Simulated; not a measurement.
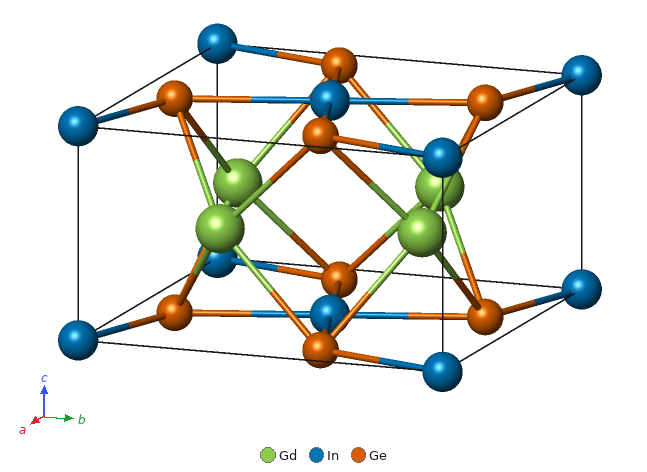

Shown here is a ball-and-stick view of the crystal, taken slightly off an axis. One conventional unit cell is framed, with atoms on its boundary repeated.

Gd2InGe2, space group P4/mbm (No. 127), a = 7.506 Å, b = 7.506 Å, c = 4.231 Å, α = 90.00°, β = 90.00°, γ = 90.00°. Source of the structure: a measured structure from the Crystallography Open Database. Earlier steps of the study may have refined or changed the cell and positions. It was the input of a calculation with the program.

This one geometry was computed with an electronic-structure code (DFT, plane waves, PAW) at three levels of theory: r2SCAN, LDA and PBEsol.

Which level gives the highest pressure at this volume, and what does that say about its equilibrium volume?

Highest: r2SCAN (-1.2 GPa), which points to the largest equilibrium volume. Lowest, with the smallest volume: LDA (-5.6 GPa). Levels within 0.5 GPa of each other can't be told apart.

How does the band gap change with the level of theory?

All levels give a metal.

Collect the results in a table.

| level | cutoff (eV) | k-mesh of the run's cell | gap (eV) | pressure (GPa) | absolute moment (μB/atom) |
| --- | --- | --- | --- | --- | --- |
| r2SCAN | 500 | 4×4×6 | metal | -1.2 | 2.94 |
| LDA | 420 | 4×4×6 | metal | -5.6 | 2.84 |
| PBEsol | 420 | 4×4×6 | metal | -3.4 | 2.85 |

Gaps are taken on the k-mesh, the band path or extra points of each run.

Wall times with 10 atoms in the input: LDA single point, 26 s; PBEsol single point, 33 s; r2SCAN single point, 72 s. They ran on 4 threads of AMD EPYC 7R43 (Zen 3). Launch command: `dft run input.yaml --threads 4 --pin off --max-ram 8192MiB --backend cpu --events-out ev --progress --plain --runs-dir out`. This isn't a like-for-like benchmark. The hosts were shared, so the times are rough. The program was a development build.
